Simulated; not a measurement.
## Electronic structure of NbPO$_{5}$ in real space

```cif
data_structure
_symmetry_space_group_name_H-M 'P 1'
_symmetry_Int_Tables_number 1
_cell_length_a 11.3896
_cell_length_b 5.4027
_cell_length_c 6.7639
_cell_angle_alpha 90.000
_cell_angle_beta 90.000
_cell_angle_gamma 90.000
_cell_volume 416.21
loop_
_atom_site_label
_atom_site_type_symbol
_atom_site_fract_x
_atom_site_fract_y
_atom_site_fract_z
_atom_site_occupancy
Nb1 Nb 0.93684 0.25000 0.16936 1
Nb2 Nb 0.06316 0.75000 0.83064 1
Nb3 Nb 0.56316 0.75000 0.66936 1
Nb4 Nb 0.43684 0.25000 0.33064 1
P1 P 0.65382 0.25000 0.97266 1
P2 P 0.34618 0.75000 0.02734 1
P3 P 0.84618 0.75000 0.47266 1
P4 P 0.15382 0.25000 0.52734 1
O1 O 0.78382 0.25000 0.03002 1
O2 O 0.21618 0.75000 0.96998 1
O3 O 0.71618 0.75000 0.53002 1
O4 O 0.28382 0.25000 0.46998 1
O5 O 0.37184 0.51767 0.14562 1
O6 O 0.62816 0.01767 0.85438 1
O7 O 0.12816 0.48233 0.64562 1
O8 O 0.87184 0.98233 0.35438 1
O9 O 0.00000 0.00000 0.00000 1
O10 O 0.00000 0.50000 0.00000 1
O11 O 0.50000 0.00000 0.50000 1
O12 O 0.50000 0.50000 0.50000 1
O13 O 0.08156 0.25000 0.33683 1
O14 O 0.91844 0.75000 0.66317 1
O15 O 0.41844 0.75000 0.83683 1
O16 O 0.58156 0.25000 0.16317 1
O17 O 0.12816 0.01767 0.64562 1
O18 O 0.87184 0.51767 0.35438 1
O19 O 0.37184 0.98233 0.14562 1
O20 O 0.62816 0.48233 0.85438 1
```

Space group Pnma; a cell that goes back to a database of computed crystals (as listed there, or changed since), not necessarily the ambient phase; not relaxed (largest force 1.1 eV/Å); computed pressure about 2 GPa in this cell.

Computed with an electronic-structure code, DFT, PBE, plane-wave PAW, default files, scalar-relativistic.

The density is the valence pseudo-density of a PAW calculation; it isn't the true density close to the nuclei.

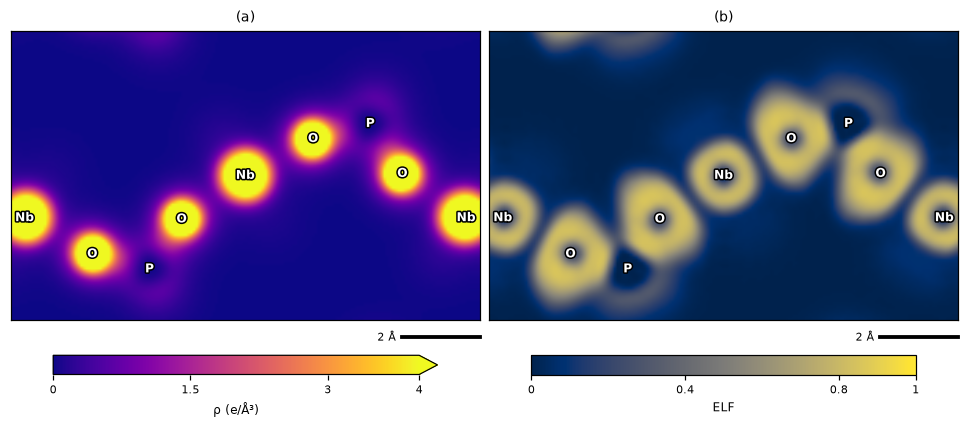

Figure 1. (a) valence pseudo-density; (b) electron localisation function on the (010) plane of the conventional cell.

### Describe what can be read from this map.

- Atoms in the plane: Nb, P and O.
- P–O (1.53 Å): ρ is about 1.8 e/Å³ halfway; the ELF peaks at about 0.85 between the atoms; a polar covalent bond.
- Nb–O (1.98 Å): ρ at the midpoint is about 0.84 e/Å³; the ELF peaks at about 0.80 in the valence shell of O, 0.6 Å from its nucleus, and drops to about 0.20 between the two atoms (no shared electron pair shows on this line).
- The density dies away to nearly zero in the voids.
- The features right at Nb lie inside the PAW spheres, where the map follows smoothed inner orbitals and isn't to be read closely.

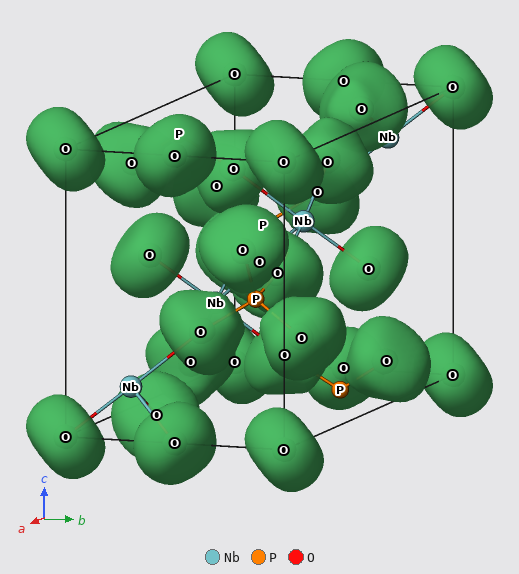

Figure 2. Isosurface of the electron localisation function at 0.6 (green), seen slightly off an axis. Only the valence region is drawn (cores and ρ < 0.01 e/Å³ removed). Sticks mark near contacts.

### Describe the localisation domains.

At this value the surface marks out 16 regions on O in which the atom's valence shell and bonds are merged and four regions wrapped around O (the valence shell of each), counted in one cell of 28 atoms. Any copies at cell faces, edges or corners count once. Along the contacts the grid gives the following. P–O (1.52 Å): the ELF peaks at about 0.85 between the atoms (a shared but strongly polarised pair). Nb–O (1.91 Å): the ELF peaks at about 0.80 in the valence shell of O, 0.5 Å from its nucleus, and drops to about 0.25 between the two atoms; no localised pair shows between them.

### Does the calculation make it a metal, or give it a gap?

It is gapped, with a Kohn–Sham gap of 2.3 eV at the computed k-points (the band edges may lie off the mesh, which would make the gap smaller).

Timing: the run behind this (28 atoms in its input) needed 76 s of wall time on one thread of Intel Xeon Platinum 8488C (Sapphire Rapids). The command was `dft run input.yaml --threads 1 --pin off --max-ram 2560MiB --backend cpu --events-out ev --progress --plain --runs-dir out`. The host was shared with other jobs. The program was a development build.
